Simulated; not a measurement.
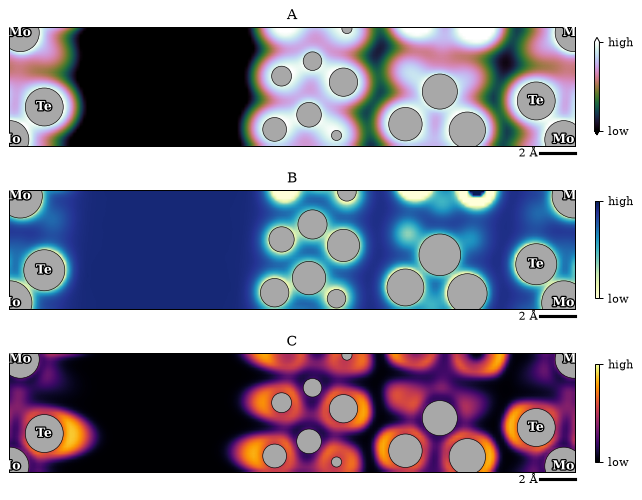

Te2Mo: 3 fields on the (111) plane of the conventional cell, with unlabelled colour scales. Grey discs cover the atomic cores.

Space group P-6m2; a cell that goes back to a database of computed crystals (as listed there, or changed since), not necessarily the ambient phase; computed without spin polarisation.

Level of theory: DFT r2SCAN, scalar-relativistic, plane waves, PAW.

Input

```
crystal:
  lattice:
    - [3.5624185427, 0.0, 0.0]
    - [-1.7812092714, 3.0851449569, 0.0]
    - [0.0, 0.0, 31.56326574]
  atoms:
    - { symbol: Te, position: [0.0, 0.0, 0.94323792] }
    - { symbol: Te, position: [0.33333333, 0.66666667, 0.71101378] }
    - { symbol: Te, position: [0.33333333, 0.66666667, 0.17559575] }
    - { symbol: Te, position: [0.33333333, 0.66666667, 0.82440425] }
    - { symbol: Te, position: [0.33333333, 0.66666667, 0.28898622] }
    - { symbol: Te, position: [0.0, 0.0, 0.05676208] }
    - { symbol: Mo, position: [0.0, 0.0, 0.76769399] }
    - { symbol: Mo, position: [0.0, 0.0, 0.23230601] }
    - { symbol: Mo, position: [0.33333333, 0.66666667, 0.0] }
basis:
  ecutwfc: 500
kpoints:
  mp_grid: { grid: [12, 12, 1] }
hamiltonian:
  xc: r2scan
scf:
  occupations: { method: gaussian, width: 0.02 }
output:
  forces: true
  stress: true
  eigenvalues: true
  write_density: true
  write_potential: true
  elf: true
  volumetric_format: npy
relax:
  adjacent_minimum: "off"
  f_tol: 0.005
  max_steps: 80
  cell: { stress_tol: 0.05 }
```

Command:

```sh
dft run input.yaml --threads 2 --pin off --max-ram 5120MiB --backend cpu --events-out ev --progress --plain --runs-dir out
```

Below, planes, directions and counts refer to the conventional cell (a = 3.56 Å, b = 3.56 Å, c = 31.62 Å, α = 90.00°, β = 90.00°, γ = 120.00°).

The fields are those of the run's last geometry, not of the input's.

Q: Which field does each panel show? The fields are: electron localisation function, electrostatic potential energy of an electron and valence pseudo-density.

A: Panel A: valence pseudo-density. Panel B: electrostatic potential energy of an electron (low next to the atoms, rising into the space between them). Panel C: electron localisation function. From the grid: Te–Mo (2.73 Å): ρ at the midpoint is about 0.46 e/Å³; the ELF is about 0.60 at the midpoint.

Cost: a run of the r2SCAN cell relaxation behind this (9 atoms in its input) took 7.2 min of wall time on 2 threads of Arm Neoverse V2, with a peak memory of 1.5 GiB. The host was shared, so the time is rough. The program was a development build.
